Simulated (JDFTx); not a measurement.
## A series of single points on Ba

System: Ba (Im-3m, 1 atom in the cell).
Method: Kohn-Sham DFT of a periodic cell, PBEsol, PseudoDojo-SR-PBEsol-0.4.1-standard, no spin polarisation (JDFTx 1.7.0 (patched build)).

The 7 runs differ only in the geometry, by an even scaling of the cell at fixed fractional positions. The structure derives from an entry of the Crystallography Open Database.

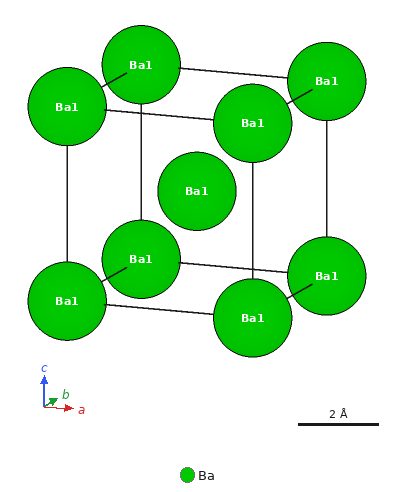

Figure 1. The structure of run 4 (spheres-only view of the cell 2 times as large as that of the calculation, set on its symmetry axes, seen slightly off an axis; atoms are numbered from 1 in the order of the input). An atom can appear more than once, as a periodic image.

**Input of run 4**
```
lattice \
   -4.7365985314     4.7365985314     4.7365985314 \
    4.7365985314    -4.7365985314     4.7365985314 \
    4.7365985314     4.7365985314    -4.7365985314
coords-type Lattice
ion Ba     0.0000000000     0.0000000000     0.0000000000 1

ion-species pseudo/Ba.upf
elec-cutoff 22
elec-ex-corr gga-PBEsol
kpoint-folding 8 8 8
elec-smearing Fermi 0.0018374661
elec-n-bands 10
electronic-SCF nIterations 100 energyDiffThreshold 1e-09
electronic-minimize nIterations 30 energyDiffThreshold 1e-7
forces-output-coords Cartesian

dump-name run.$VAR
dump End Ecomponents EigStats BandEigs Kpoints Forces Stress ElecDensity Dtot KEdensity
```

Command:
```bash
jdftx -c 1 -i Ba.in -o Ba.out
```

Lattice vectors (Å) and fractional positions of run 4:
```
  -2.506500    2.506500    2.506500
   2.506500   -2.506500    2.506500
   2.506500    2.506500   -2.506500
Ba  0.000000  0.000000  0.000000
```

Run 6 differs from it as follows:
```diff
-   -4.7365985314     4.7365985314     4.7365985314 \
-    4.7365985314    -4.7365985314     4.7365985314 \
-    4.7365985314     4.7365985314    -4.7365985314
+   -4.7989293442     4.7989293442     4.7989293442 \
+    4.7989293442    -4.7989293442     4.7989293442 \
+    4.7989293442     4.7989293442    -4.7989293442
```

**Results, with one run withheld**

| run | volume per atom (Å³) | free energy per atom, from the lowest run given (meV) | pressure (GPa) |
| --- | --- | --- | --- |
| 1 | 59.209 | 0.00 | −0.16 |
| 2 | 60.469 | 1.99 | −0.35 |
| 3 | 61.729 | 5.41 | −0.52 |
| 4 | 62.989 | 10.13 | −0.68 |
| 5 | 64.249 | 16.04 | −0.83 |
| 6 | 65.508 | ? | ? |
| 7 | 66.768 | 31.04 | −1.08 |

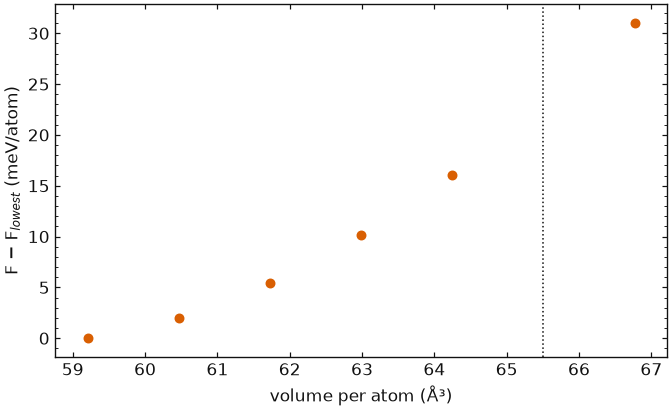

Figure 2. Free energy per atom of the runs given; the dotted line marks run 6.

Estimate the energy of run 6 from the others.

A cubic polynomial in V^(−2/3) (the Birch–Murnaghan form), fitted to the 6 runs given, misses them by under 0.01 meV per atom. With x = V^(−2/3) − 0.06350 Å⁻², it reads F = 8.127 − 5691.4 x + 9.5899e+05 x² − 6.0192e+06 x³ (meV per atom). At run 6 it gives 23.04 meV per atom, and the run itself gives 23.05. The slope of the fit gives a pressure −dF/dV of −0.96 GPa there, and the run prints −0.96 GPa. The fit has no minimum inside this range.

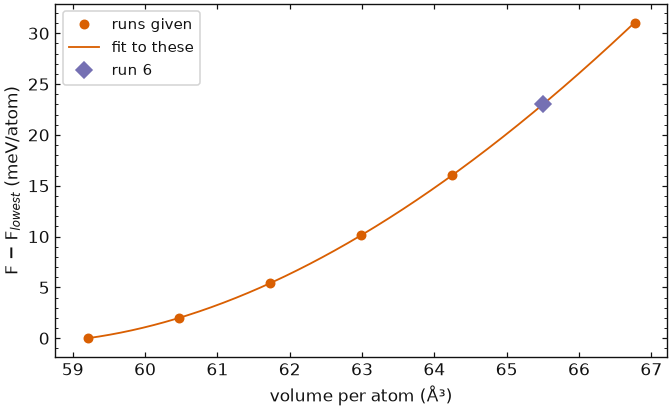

Figure 3. The fit and the withheld run.

**Some lines of the output (run 6)**
```
[...]
unit cell volume = 442.072
     Etot =      -25.7243322293322088
        F =      -25.7246586107427149
	HOMO-LUMO gap: +0.004896
	Optical gap  : +0.013973 at state 24 ( [ +0.250000 +0.500000 +0.500000 ] spin 0 )
```

Cost: 7 timed runs behind this (PBEsol equation of state) took 20 to 22 s of wall time each (median 21 s), on one thread of Arm Neoverse V1. The hosts were shared with other jobs.
